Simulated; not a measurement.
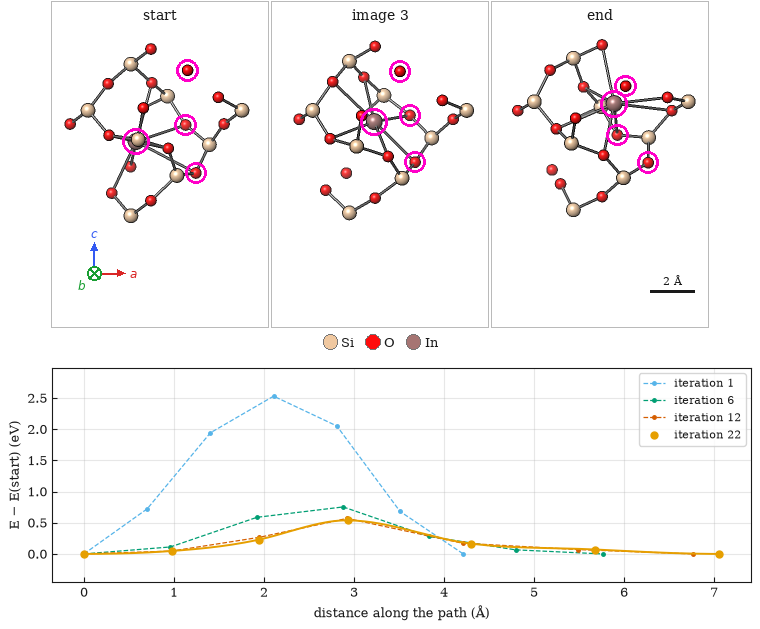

A nudged-elastic-band calculation for SiO2 with an interstitial In (25 atoms in the cell). Images are numbered from 0 (start) to 6 (end). The plot follows the band through its iterations. A ball-and-stick model of the atoms within 4.5 Å of the middle of the path, seen along the b axis. The atoms that move most are ringed. Bonds to atoms that aren't drawn are left out.

Level of theory: DFT PBEsol, scalar-relativistic, plane waves, PAW. Set-up: plane-wave cutoff 420 eV; k-point mesh 2 × 2 × 2; Gaussian smearing 0.05 eV; spin collinear; 5 movable images; climbing image; force threshold 0.03 eV/Å; iteration limit 47; starting path by straight interpolation.

Question: How did the profile develop, and is the result final?

Answer: The run is converged, with reservations. The band converged in 22 iterations. The climbing image converged on the top of the path. A check of its curvatures didn't confirm a first-order saddle. The first iteration put the highest image at 2.53 eV. The barrier is about 0.54 eV in both directions, with image 3 at the top; the ends have the same energy.

Limits of the set-up: the periodic images lie only 6.9 Å apart, so the values are limited by the cell's size.

The run took 24 min on 4 threads of Arm Neoverse V2 (shared host), peak memory 3.6 GiB.

PAW datasets: the set soft_1.
